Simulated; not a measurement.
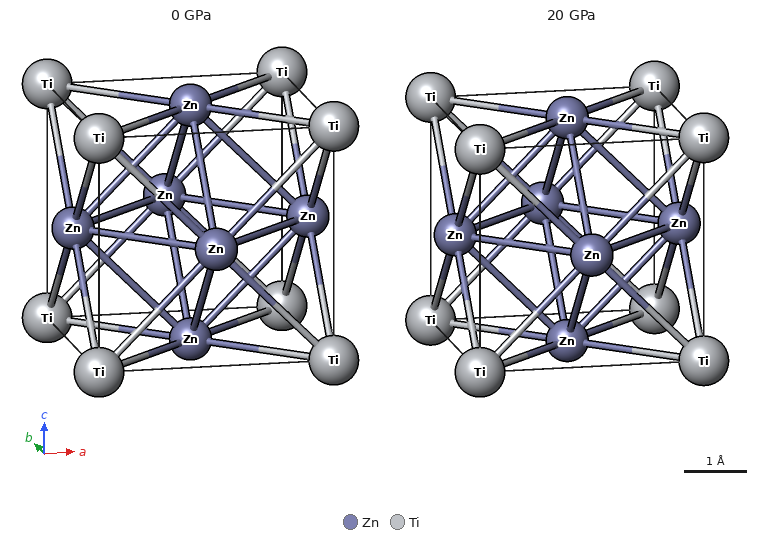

A crystal of TiZn3 (set up in Pm-3m), relaxed (cell and atoms) at several target pressures. The picture shows the first and the last member. Style: ball-and-stick. Shown: the cell of the calculation, slightly off an axis.

Computed with an electronic-structure code: PBE, built-in PAW. Settings: plane-wave cutoff 420 eV; k-point mesh 5 × 5 × 5; occupations fermi-dirac; smearing width 0.05 eV; no spin polarisation; cell and atoms relaxed; force threshold 0.01 eV/Å.

| pressure (GPa) | volume (Å³/atom) | a (Å) |
| --- | --- | --- |
| 0 | 15.083 | 3.922 |
| 2 | ? | ? |
| 5 | 14.418 | 3.864 |
| 10 | 13.885 | 3.815 |
| 20 | 13.063 | 3.738 |

Question: One row is withheld. What does the calculation give there?

Answer: Murnaghan's form V = V₀(1 + B′P/B₀)^(−1/B′), with V₀ = 15.083 Å³ from the row at zero pressure, fits the other rows with B₀ = 101 GPa and B′ = 4.29 (largest miss 0.006 Å³). At 2 GPa it gives 15.083 × (1 + 4.29 × 2/101)^(−1/4.29) = 14.799 Å³ per atom. The calculation gives 14.802 Å³/atom (a = 3.898 Å). The estimate is 0.003 Å³/atom too low. From the first member to the last: Ti–Zn 2.773 → 2.644 Å, Zn–Zn 2.773 → 2.644 Å.

The whole series:

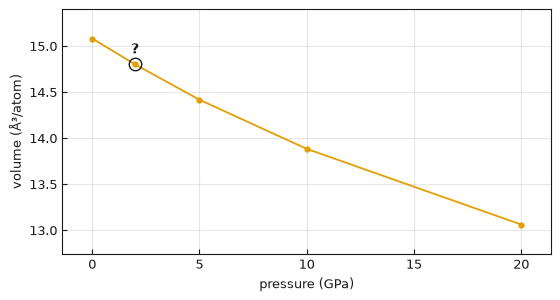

Each member starts from this one structure; whether another phase lies lower wasn't checked.

Timing: 5 timed runs behind this (PBE cell relaxation; inputs of 4 atoms) needed 2.4 to 4.8 s of wall time each (median 3.4 s), on 2 threads of Arm Neoverse V2. Launch command: `dft run input.yaml --threads 2 --pin off --max-ram 5632MiB --backend cpu --events-out ev --progress --plain --runs-dir out`. The hosts were shared with other jobs. The program was a development build.
